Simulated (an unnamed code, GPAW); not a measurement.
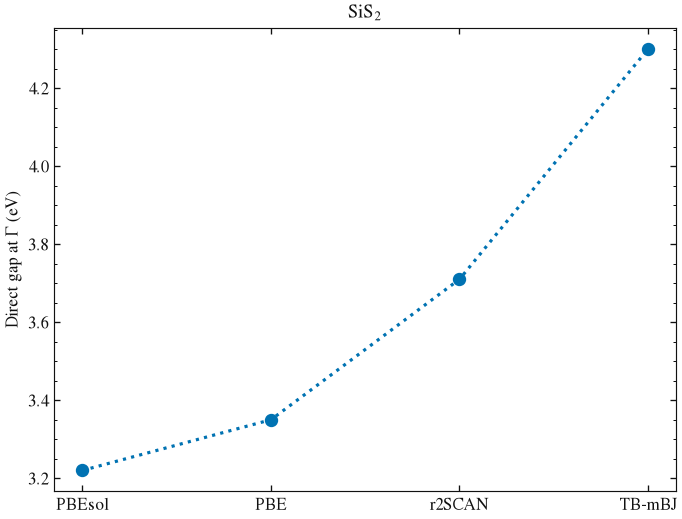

Direct gap at Γ, by several methods on one cell of SiS2, space group I-42d (No. 122), 6 atoms in the primitive cell; a = 5.559 Å, c = 8.674 Å (tetragonal axes). All runs are without spin-orbit coupling and carry no moments. The smallest gap is indirect or lies off these points.

| method | program | Γ (eV) |
| --- | --- | --- |
| PBEsol | unnamed code | 3.22 |
| PBE | unnamed code | 3.35 |
| r2SCAN | unnamed code | 3.71 |
| TB-mBJ | GPAW | 4.30 |

**One method is left out: HSE06. Predict its row. It was run as: HSE06, unnamed-code PAW, 6×6×6 k mesh, 420 eV cutoff, Fermi-Dirac smearing of 0.05 eV (unnamed code).**

HSE06 gives 4.34 eV at Γ, which is +0.99 eV from PBE at Γ.

**How do the methods rank at Γ?**

From low to high: PBEsol 3.22, PBE 3.35, r2SCAN 3.71, TB-mBJ 4.30, HSE06 4.34 eV. Too close to rank are TB-mBJ against HSE06 (different programs, potentials and cutoffs).

Settings. PBEsol: unnamed-code PAW, 7×7×7 k mesh, 420 eV cutoff, Fermi-Dirac smearing of 0.05 eV (unnamed code). PBE: unnamed-code PAW, 7×7×7 k mesh, 420 eV cutoff, Fermi-Dirac smearing of 0.05 eV (unnamed code). r2SCAN: unnamed-code PAW, 7×7×7 k mesh, 500 eV cutoff, Fermi-Dirac smearing of 0.05 eV (unnamed code). TB-mBJ: GPAW PAW data sets for LDA (gpaw-data 1.2.1), 6×6×6 k mesh, 600 eV cutoff, Fermi-Dirac smearing of 0.05 eV (GPAW 26.7.0).

These are five of the 6 methods that were run on this cell. The runs come from different programs and meshes, which adds differences of its own. The cell comes from a database of computed structures, and whether it is the stable form of this composition wasn't checked. PBEsol, r2SCAN, TB-mBJ and HSE06: the PAW data sets were made with another functional. LDA, GGA and most meta-GGA functionals understate gaps. TB-mBJ: this is a model potential built to give gaps, with no total energy. Over all k points computed the smallest gap is 3.07 eV in PBEsol, 3.20 eV in PBE, 3.55 eV in r2SCAN, 4.07 eV in TB-mBJ and 4.21 eV in HSE06.

Wall-clock times with 6 atoms in the input: PBEsol band structure in the unnamed code, 28 s on one thread; PBE band structure in the unnamed code, 28 s on one thread; r2SCAN band structure in the unnamed code, 68 s on one thread; HSE06 band structure in the unnamed code, 2.7 min on one NVIDIA H100 GPU, with 2 threads. They ran on 1 to 2 threads of various AMD EPYC and Intel Xeon processors, plus one NVIDIA H100 GPU for one of the runs. The times give a sense of scale, and aren't a controlled comparison. The hosts were shared, so the times are rough. The unnamed code was a development build.
